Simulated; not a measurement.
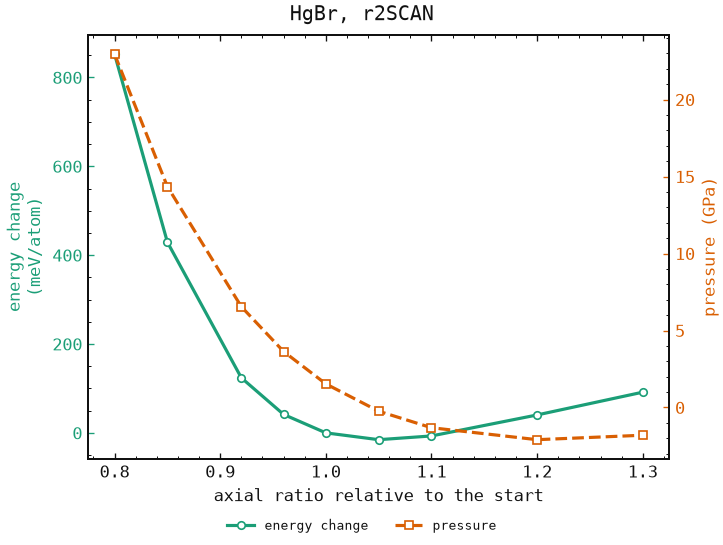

The plot gives the computed energy change and pressure against relative axial ratio for HgBr, space group I4/mmm (No. 139).

Starting cell:
```
CELL_PARAMETERS angstrom
-2.33000 2.33000 5.56000
2.33000 -2.33000 5.56000
2.33000 2.33000 -5.56000
ATOMIC_POSITIONS crystal
Hg 0.10800 0.10800 0.00000
Hg 0.89200 0.89200 0.00000
Br 0.35800 0.35800 0.00000
Br 0.64200 0.64200 0.00000
```

Computed with an electronic-structure code: deformation of a crystal at fixed volume, lengths along the axis scaled against those across it, fractional coordinates fixed, by plane-wave density functional theory with PAW datasets, free energies less that of the undisturbed cell, pressure positive in compression; scalar-relativistic. Level: r2SCAN, no spin polarisation.

```
       setting                              value
   wave cutoff                             500 eV
        k mesh                           10×10×10
   occupations                           Gaussian
smearing width                            0.05 eV
       k shift             (0, 0, 0) (mesh steps)
         start                           as given
          path                         tetragonal
axis direction  (0, 0, 1) (Cartesian unit vector)
```

Where does the curve of the energy change have its lowest point?

The lowest computed point is at relative axial ratio 1.05 (−15 meV/atom).

Read off the course of the pressure.

It goes from 22.9 GPa at relative axial ratio 0.80 to −1.8 GPa at 1.30, not monotonically, with a low of −2.1 GPa at 1.20, and changes sign near 1.04.

Limits of the calculation: gap closes along the scan on a mesh chosen for the insulator; reference crystal is not relaxed; the atomic fractions, and in a volume scan the shape, are frozen while scaling, which makes layered, chain and framework solids too stiff.

The computed values:

```
axial ratio relative to the start  energy change (meV/atom)  pressure (GPa)
                             0.80                       852            22.9
                             0.85                       429            14.3
                             0.92                       124             6.5
                             0.96                        42             3.6
                             1.00                         0             1.5
                             1.05                       -15            -0.2
                             1.10                        -7            -1.3
                             1.20                        40            -2.1
                             1.30                        92            -1.8
```

Timing: 9 of the runs behind this (r2SCAN single point; inputs of 4 atoms) needed 50 to 77 s of wall time each (median 58 s), on one thread of Arm Neoverse V1. Launch command: `dft run input.yaml --threads 1 --pin off --max-ram 2560MiB --backend cpu --events-out ev --progress --plain --runs-dir out`. The hosts were shared with other jobs. The program was a development build.
